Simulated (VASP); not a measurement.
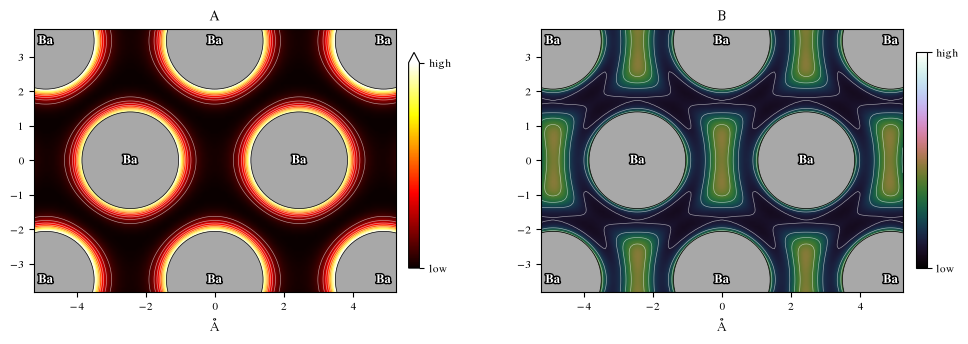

Ba: 2 fields on the (11̄0) plane of the conventional cell, with unlabelled colour scales. Grey discs cover the atomic cores.

Space group Im-3m.

Method: Kohn-Sham DFT of a periodic cell, PBEsol, VASP PAW PBE potentials, recommended (VASP).

```yaml
crystal:
  lattice:
    - [4.89306, 0.00000, 0.00000]
    - [0.00000, 4.89306, 0.00000]
    - [0.00000, 0.00000, 4.89306]
  atoms:
    - { symbol: Ba, position: [0.00000, 0.00000, 0.00000] }
    - { symbol: Ba, position: [0.50000, 0.50000, 0.50000] }
```

### Which field does each panel show? The fields are: electron localisation function and valence pseudo-density.

Panel A: valence pseudo-density. Panel B: electron localisation function. From the grid: Ba–Ba (4.24 Å): ρ at the midpoint is about 0.04 e/Å³; the ELF is about 0.10 at the midpoint; no shared electron pair shows on this line.

Timing: the PBEsol single point behind this took 36 s of wall time on one MPI rank of Intel Xeon Platinum 8559C (Emerald Rapids). The command was `mpirun -np 1 vasp_std > vasp.out`. The host was shared, so the time is rough.
